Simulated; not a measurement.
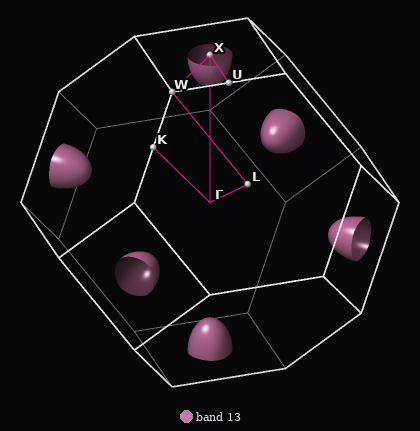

Constant-energy surfaces of Li3Sb (Fm-3m), 0.20 eV above the conduction-band minimum (one colour a band).

The calculation used DFT PBE, scalar-relativistic, plane waves, PAW; levels and slopes on a dense k mesh at the converged density. No spin polarisation. The levels come from a k mesh of 32×32×32 points. Cell and positions as given, without relaxation.

Masses come from a second pass at points close to the extrema; at the energies drawn a band may no longer be parabolic.

### Where are the valleys, how many are there, and what are their masses?

Band 13 forms the conduction edge. Within this energy: three equivalent minima at X, principal masses 0.28, 0.28 and 0.78 mₑ.

### And the gap?

The gap is indirect, 0.70 eV at this level of theory, which underestimates gaps and can reorder valleys that lie close.

Where one band's surface lies inside another's, the outer one hides all or part of it.

Spin-orbit coupling, left out here, can change the gap, its kind, the place of the band edges and the masses, since the compound holds Sb.

Cost: 54 s on 1 thread of Arm Neoverse V1 (shared host), peak memory 0.75 GiB.
